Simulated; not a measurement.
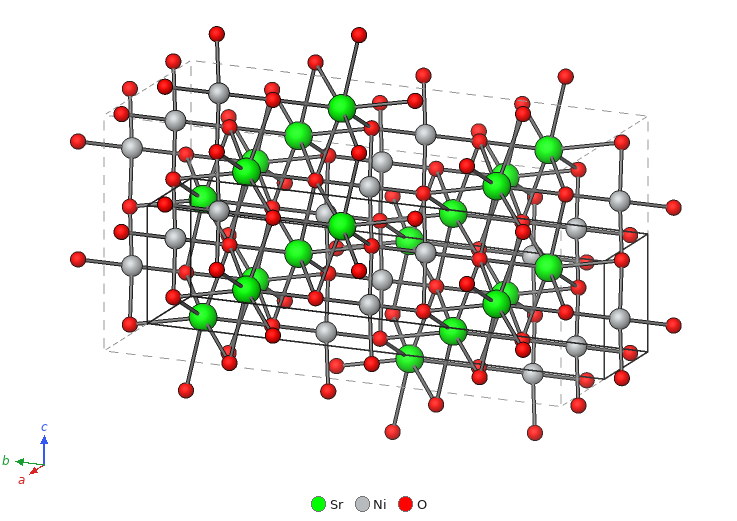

Crystal structure, ball-and-stick style, seen from a general direction. A block of 2×1×2 cells is shown, with one conventional unit cell in solid outline. A few atoms beyond the faces are included. Cell: a = 3.547 Å, b = 16.403 Å, c = 4.031 Å, α = 90.00°, β = 90.00°, γ = 90.00°.

Chemical formula SrNiO2. It is base-centred orthorhombic, space group Cmcm (No. 63). Cell content 4 Sr, 4 Ni, 8 O; Z = 4. The Sr atoms are each bonded to seven O at about 2.5 to 2.7 Å. Each Ni is bonded to four O in a square planar arrangement at about 1.9 to 2.0 Å. O takes two kinds of site: 4c with three Ni and two Sr (about 1.9 to 2.0 Å to Ni, 2.6 Å to Sr); 4c with five Sr and one Ni in a distorted octahedral arrangement (about 2.5 to 2.7 Å to Sr, 1.9 Å to Ni). With all bonds counted the structure is a three-dimensional framework. Leaving out the bonds to Sr, what remains is NiO2 chains along [001].

Provenance: a structure as deposited in the Crystallography Open Database, scaled to 98.4 % of the listed volume. What is shown is the relaxed result from DFT, PAW plane waves, r2SCAN+U.

The run behind this (8 atoms in its input) took 5.3 min of wall time on 2 threads of Arm Neoverse V1, with a peak memory of 1.3 GiB. Launch command: `dft run input.yaml --threads 2 --pin off --max-ram 4096MiB --backend cpu --events-out ev --progress --plain --runs-dir out`. The host was shared with other jobs. The program was a development build.
